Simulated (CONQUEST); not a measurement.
## Run report: MgS, density-of-states run

- system: MgS (Fm-3m, 4 atoms in the cell)
- method: Kohn-Sham DFT of a periodic cell, SOGGA, PseudoDojo NC PBEsol, no spin polarisation (CONQUEST 1.3)

The structure derives from an entry of the Crystallography Open Database.

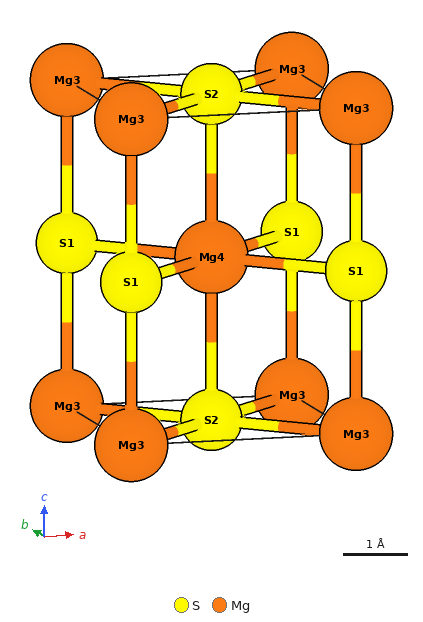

The structure as given in the input (ball-and-stick view of the cell of the calculation, seen slightly off an axis; atoms are numbered from 1 in the order of the input). Near neighbours in the crystal (not all of them lie inside the picture): S has 6 Mg at 2.60 Å; Mg has 6 S at 2.60 Å.

The input:
```
IO.Title MgS
IO.Coordinates coords.dat
IO.FractionalAtomicCoords F
IO.Iprint 2
IO.Iprint_init 1
General.NumberOfSpecies 2
General.PseudopotentialType hamann
General.DistanceUnits A
General.FunctionalType -150130
General.DifferentFunctional T
AtomMove.TypeOfRun static
AtomMove.FullStress T
Grid.GridCutoff 60
DM.SolutionMethod diagon
Diag.MPMesh T
Diag.GammaCentred T
Diag.MPMeshX 7
Diag.MPMeshY 7
Diag.MPMeshZ 5
Diag.kT 0.00734986
minE.SCTolerance 1e-6
Diag.SmearingType 1
Diag.MPOrder 1
SC.MaxIters 100
IO.AtomChargeOutput T
SC.LateStageReset 10
IO.writeDOS T
IO.write_proj_DOS T
%block ChemicalSpeciesLabel
1 32.070 S
2 24.310 Mg
%endblock
```

Run on 1 thread of Intel Xeon (Sapphire Rapids), 64 GiB of memory available, shared host.

Command:
```bash
Conquest, then PostProcessCQ with the Process lines added to Conquest_input
```

Output:
```
Simulation cell dimensions:     3.6793 A  x     3.6793 A  x     5.2033 A

      Atomic coordinates (A )
         Atom         X         Y         Z  Species
            1    0.0000    0.0000    4.9164        1
            2    3.4764    3.4764    0.0000        1
            3    0.0000    0.0000    0.0000        2
            4    3.4764    3.4764    4.9164        2

         Monkhorst-Pack mesh:   7 x   7 x   5 gamma-centred
        This calculation includes non-local pseudopotentials,
         with a maximum core radius of      9.03060065

    Job title: MgS
    Job to be run: static calculation

    Ground state search:
      Support functions represented with PAO basis
      1:1 PAO to SF mapping
      Non-spin-polarised electrons
      Solving for the K matrix using diagonalisation
      Using order  1 Methfessel-Paxton smearing

    Integration grid size:     32 x   32 x   36

    Integration grid spacing:  0.115 A  x 0.115 A  x 0.145 A

    Number of species:  2
    --------------------------------------------------------
    |   #  mass (au)  Charge (e)  SF Rad (A )  NSF  Label  |
    --------------------------------------------------------
    |   1     32.070       6.000        3.469    9  S      |
    |   2     24.310      10.000        5.059    8  Mg     |
    --------------------------------------------------------
          SCF tolerance:                 0.00000100
          SCF iterations:               100

    LibXC version:  6. 2. 2
    Using the GGA functional Second-order generalized gradient approximation
    Using the GGA functional Perdew, Burke & Ernzerhof

           radial cut-off to be used is taken to be max PAO cut-off radius for this species:    6.083497

           greatest ang. mom. for making density from PAOs:  2

           radial cut-off to be used is taken to be max PAO cut-off radius for this species:    9.030601

           greatest ang. mom. for making density from PAOs:  1
    Minimum blocs/proc is      576. Maximum blocs/proc is      576
    set_atom_dens: In set_atomic_density, electrons :      32.000000000000
 matrix_size & matrix_size_padH =           34          34

    Screened ion int: energy:    -106.478532576761 Ha

    new_SC_potl: Starting.  Tolerance:  0.10000E-05

    PulayMixSC: Starting Pulay mixing, A_up =  0.500 A_dn =  0.500
    PulayMixSC: Spin non-polarised calculation.
          Harris-Foulkes Energy            :      -140.688396054819975 Ha
          GroundState Energy (kT --> 0)    :      -140.688291187592085 Ha
          Free Energy (E-TS)               :      -140.688238753978112 Ha
          DFT Total Energy                 :      -140.624144589370417 Ha
          Total number of electrons        :        31.999999999999346
    PulayMixSC: Pulay iteration     1 residual:              0.31655E-02
          Harris-Foulkes Energy            :      -140.651765581528167 Ha
          GroundState Energy (kT --> 0)    :      -140.651670934006859 Ha
          Free Energy (E-TS)               :      -140.651623610246190 Ha
          DFT Total Energy                 :      -140.650296288721449 Ha
          Total number of electrons        :        32.000002666129497
    PulayMixSC: Pulay iteration     2 residual:              0.71722E-03
          Harris-Foulkes Energy            :      -140.650752188998268 Ha
          GroundState Energy (kT --> 0)    :      -140.650657990243587 Ha
          Free Energy (E-TS)               :      -140.650610890866233 Ha
          DFT Total Energy                 :      -140.650618049003754 Ha
          Total number of electrons        :        31.999998874074766
    PulayMixSC: Pulay iteration     3 residual:              0.30347E-03
          Harris-Foulkes Energy            :      -140.650627332151203 Ha
          GroundState Energy (kT --> 0)    :      -140.650532510401177 Ha
          Free Energy (E-TS)               :      -140.650485099526151 Ha
          DFT Total Energy                 :      -140.650626685625554 Ha
          Total number of electrons        :        31.999997497814629
    PulayMixSC: Pulay iteration     4 residual:              0.23080E-04
          Harris-Foulkes Energy            :      -140.650627252881179 Ha
          GroundState Energy (kT --> 0)    :      -140.650532478613258 Ha
          Free Energy (E-TS)               :      -140.650485091479311 Ha
          DFT Total Energy                 :      -140.650627128291688 Ha
          Total number of electrons        :        31.999994362401782
    PulayMixSC: Pulay iteration     5 residual:              0.44754E-05
          Harris-Foulkes Energy            :      -140.650627140436086 Ha
          GroundState Energy (kT --> 0)    :      -140.650532352824882 Ha
          Free Energy (E-TS)               :      -140.650484959019280 Ha
          DFT Total Energy                 :      -140.650627139877031 Ha
          Total number of electrons        :        31.999995265162699
    PulayMixSC: Pulay iteration     6 residual:              0.29661E-06
    PulayMixSC: Reached SCF tolerance of  0.29661E-06 after      6 iterations
      | Number of electrons      =        31.999995
      |* band energy as 2Tr[K.H] =       -39.629063392127414 Ha
      |  screened ion-ion energy =      -106.478532576760657 Ha
      |  Ha correction           =         0.854897551288167 Ha
      |  XC correction           =         4.602081280360128 Ha
      | GS Energy with kT -> 0   =      -140.650532352824882 Ha
      | Free Energy as E-TS      =      -140.650484959019280 Ha
      |* Harris-Foulkes energy   =      -140.650627140436086 Ha
      |* DFT total energy        =      -140.650627139877031 Ha
      |  estimated accuracy      =        -0.000000000559055 Ha
    get_E_and_F: Change in energy during last step of electronic optimisation:  0.11245E-06

    BIBLIOGRAPHY: Please consider citing the following references in the conquest.bib file

    CONQUEST:         Bowler2002pt, Miyazaki2004, Nakata2020
    Basis:            Bowler2019
    DM:               Bowler:2006xr
    Pseudopotentials: Hamann2013, Bowler2019
    XC references from LibXC:
      J. P. Perdew, K. Burke, and M. Ernzerhof.,  Phys. Rev. Lett. 77, 3865 (1996)

    Warnings written to file Conquest_warnings; please check
```

File coords.dat:
```
    3.6792887150     0.0000000000     0.0000000000
    0.0000000000     3.6792887150     0.0000000000
    0.0000000000     0.0000000000     5.2033000000
4
  0.0000000000   0.0000000000   2.6016500000 1 T T T
  1.8396443575   1.8396443575   0.0000000000 1 T T T
  0.0000000000   0.0000000000   0.0000000000 2 T T T
  1.8396443575   1.8396443575   2.6016500000 2 T T T
```

File PostProcessCQ.log:
```
CONQUEST charge density conversion and STM image simulation

D. R. Bowler (UCL) and A. Nakata (NIMS)

  Creating projected density of states (pDOS); also generating DOS

  Calculating density of states (DOS)
    Reading k-points from eigenvalues file, not setting from input file
    Fermi level:     -0.22132 Ha   (=    -6.022 eV)
  Reading bands between   -0.100E+13Ha and    0.100E+13Ha
  Bands     1 to    34 were written out by CONQUEST
  DOS lower limit set by user:     -1.02130 Ha
  DOS upper limit set by user:      0.27870 Ha
  Sigma set by user:     0.003000 Ha
  Dividing DOS into   401 bins of width     0.003310 Ha
 iDOS_low is    7.9999999944001221
  DOS between      -1.033 Ha and Ef integrates to       16.000 electrons
  DOS between      -1.033 Ha and       0.291 Ha integrates to       34.915 electrons

  Calculating projected density of states (DOS)
    Resolving in l
    Producing pDOS for all atoms in cell
  Opening block file: hilbert_make_blk.dat
  Original run on        1 processors
  Results of integrating pDOS between      -1.033 and       0.291 Ha (electrons per atom).
       Atom       Total        l=0        l=1        l=2
          1       6.633      1.805      4.761      0.067
          2       6.633      1.805      4.761      0.067
          3       1.367      0.570      0.797      0.000
          4       1.367      0.570      0.797      0.000
  Integrated pDOS:      16.000 electrons
```

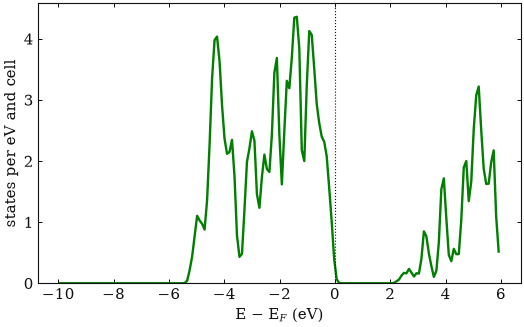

Density of states from the levels on the mesh of the run, whose fine structure reflects that mesh, with energies from the Fermi level of the run. At the top of the window the curve may fall because the computed bands end.

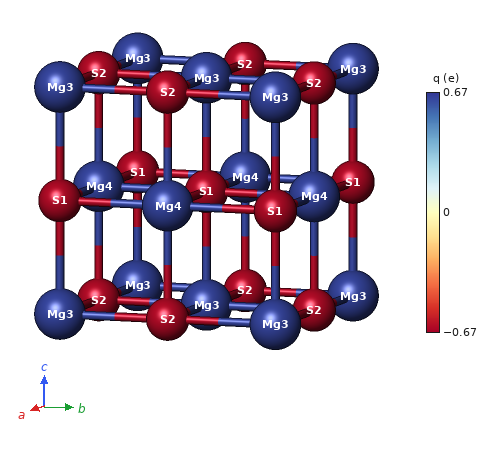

Mulliken charges, as the colour of each atom (ball-and-stick view of the cell 2 times as large as that of the calculation, set on its symmetry axes, seen slightly off an axis; atoms are numbered from 1 in the order of the input). By element: S −0.64 and Mg +0.64 e.

Summary:

| quantity | value |
| --- | --- |
| outcome | converged |
| space group (tolerance 0.01 Å) | Fm-3m (225) |
| electrons treated | 32 |
| free energy | −3827.2947 eV |
| Fermi energy of the self-consistent step | −6.022 eV |
| gap on the k-point mesh | 2.37 eV |
| wall time | 17 s |
| peak memory | 0.24 GiB |

Settings noted for this run: SC.LateStageReset set to 10. Further notes kept with the run: read_and_write: Functional in input file differs to pseudopotential but proceeding: -150130 -116133. Points of doubt noted for this run: output prints bohr positions as angstrom; potential of other functional; small atomic basis.
